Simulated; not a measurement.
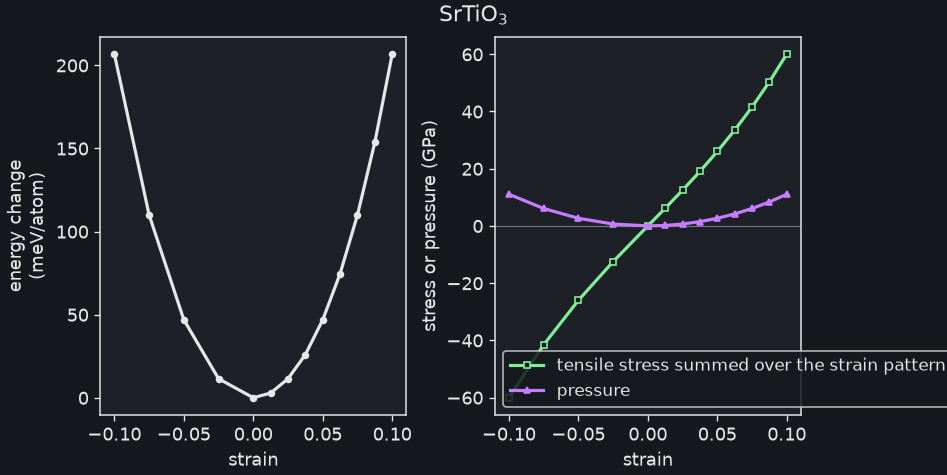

Figure. Energy change, tensile stress summed over the strain pattern and pressure against strain for SrTiO₃, space group Pm-3m (No. 221).

The points at strain −0.075, −0.025, 0.05 and 0.1 follow from computed ones by symmetry.

The energy rises on both sides of the starting structure, which is therefore the lowest of these points. The energy change is 207 meV/atom at strain −0.1000 and 207 meV/atom at 0.1000; the lowest computed point is at strain 0.0000 (0 meV/atom), and no other minimum shows. The tensile stress summed over the strain pattern rises from −60 GPa at strain −0.1000 to 60 GPa at 0.1000, and changes sign near 0.000. The pressure goes from 11.1 GPa at strain −0.1000 to 11.1 GPa at 0.1000, not monotonically, with a low of 0.0 GPa at 0.0000. The slope of tensile stress is 493 GPa.

Calculation: homogeneous strain of a crystal along one Voigt pattern with engineering shear, fractional coordinates fixed, by plane-wave density functional theory with PAW datasets, free energies less that of the undisturbed cell, pressure positive in compression; scalar-relativistic. Level: PBEsol, no spin polarisation.

- wave cutoff: 420 eV
- k mesh: 8×8×8
- occupations: Gaussian
- smearing width: 0.05 eV
- k shift: (0, 0, 0) (mesh steps)
- start: relaxed
- strain pattern: (1, -1, 0, 0, 0, 0) (xx yy zz yz xz xy with engineering shear)

Structure:
```
CELL_PARAMETERS angstrom
3.89112 0.00000 0.00000
0.00000 3.89112 0.00000
0.00000 0.00000 3.89112
ATOMIC_POSITIONS crystal
Sr 0.00000 0.00000 0.00000
Ti 0.50000 0.50000 0.50000
O 0.00000 0.50000 0.50000
O 0.50000 0.00000 0.50000
O 0.50000 0.50000 0.00000
```

Timing: 9 of the runs behind this (PBEsol single point; inputs of 5 atoms) needed 4.3 to 17 s of wall time each (median 14 s), on one thread of Arm Neoverse V1. Launch command: `dft run input.yaml --threads 1 --pin off --max-ram 2560MiB --backend cpu --events-out ev --progress --plain --runs-dir out`. The hosts were shared, and the program was a development build.
